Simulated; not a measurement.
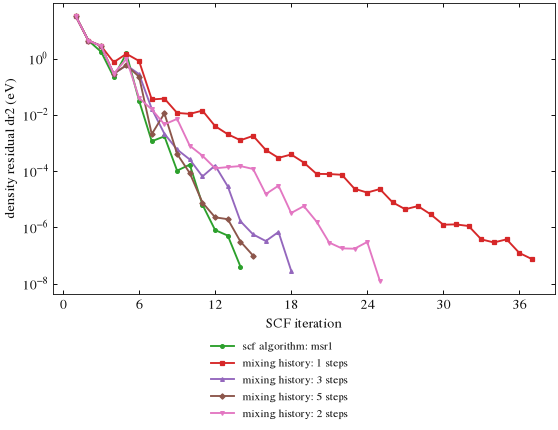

The same cell was run with different SCF settings; each curve is one run.
CuO (P-1, 4 atoms in the cell); DFT PBE, scalar-relativistic, plane waves, PAW; cutoff 420 eV, 14×14×8 k-mesh, Gaussian smearing of 0.1 eV.

### How did each run end?

“scf algorithm: msr1” converged in 14 iterations. “mixing history: 5 steps” converged in 15 iterations. “mixing history: 3 steps” converged in 18 iterations. “mixing history: 2 steps” converged in 25 iterations. “mixing history: 1 steps” converged in 37 iterations.

The converged runs agree in energy within 1 meV per atom.

Time and hardware: 5 timed runs behind this (PBE single point) took 22 to 39 s of wall time each (median 26 s), on one thread of AMD EPYC 9B45 (Zen 5). Shared hosts; development build.
